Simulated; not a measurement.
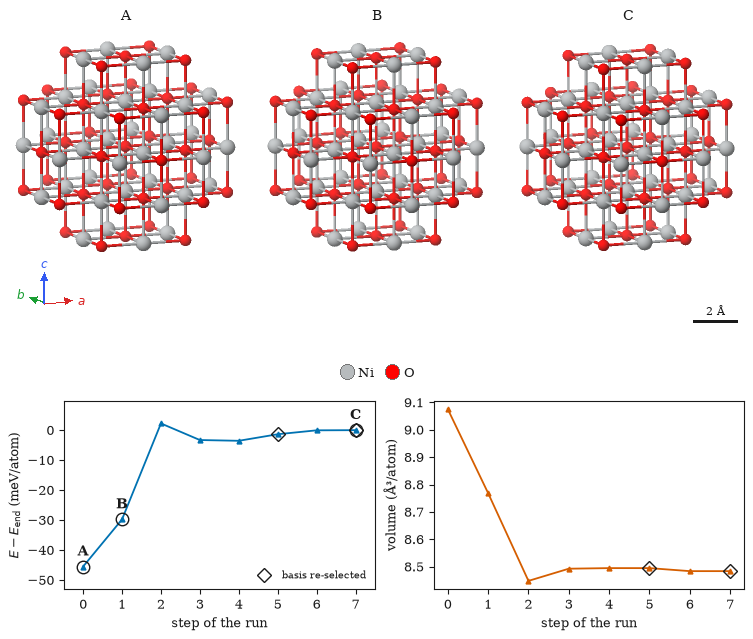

Frames of a relaxation of crystalline NiO (set up in Fm-3m), marked on the history of the run. A ball-and-stick model of the conventional cell (4 times the calculation's cell), seen slightly off an axis. Lengths and directions refer to the drawn axes.

The run lets cell and atoms move.

The calculation used an electronic-structure code, Kohn-Sham DFT of a periodic cell, PBE, built-in PAW.

Input file:
```yaml
crystal:
  lattice:
    - [0.0, 2.0859016414, 2.0859016414]
    - [2.0859016414, 0.0, 2.0859016414]
    - [2.0859016414, 2.0859016414, 0.0]
  atoms:
    - { symbol: Ni, position: [0.0, 0.0, 0.0], spin: 1.0 }
    - { symbol: O, position: [0.5, 0.5, 0.5] }
hamiltonian:
  xc: pbe
  pseudopotentials: { kind: paw }
magnetization:
  spin_polarized: true
kpoints:
  mp_grid: { grid: [11, 11, 11] }
scf:
  occupations: { method: fermi_dirac, width: 0.05 }
output:
  forces: true
  stress: true
  eigenvalues: true
relax:
  f_tol: 0.01
  max_steps: 40
  cell: { stress_tol: 0.05, p_target: 20.0 }
```

Launched with:
```bash
dft run input.yaml --threads 2 --pin off --max-ram 5632MiB --backend cpu --events-out ev --progress --plain --runs-dir out
```

What happens along the run?

Answer. After 5 accepted moves (7 points after the start) the energy has risen by 45.5 meV per atom. With the target pressure of 20 GPa, the enthalpy E + pV changes by −28.4 meV per atom. All forces vanish by symmetry, so only the cell relaxes. The pressure goes from 5.71 to 19.99 GPa. At 2 points the geometry stayed and the basis and grid were re-selected for the new cell (energy shift of 2.2 meV per atom at most each time). The atoms keep their places relative to the cell (all moves are under 0.005 Å). Cell: a = b = c 4.172 → 4.079 Å (−2.2 %). Volume −6.5 %. Some distances before and after: Ni–O 2.086 → 2.040 Å. The space group stays Fm-3m (No. 225). The run took 11 s on 2 threads of Arm Neoverse V2 (shared host), peak memory 0.3 GiB. Energy changes below include the shifts from bases selected anew. From step 0 to 1: volume −3.4 %, energy +15.7 meV per atom. From step 1 to 7: volume −3.3 %, energy +29.8 meV per atom.

Limits of the set-up: only the magnetic order of this start and cell was tried (total moment 1.5 μB per cell).
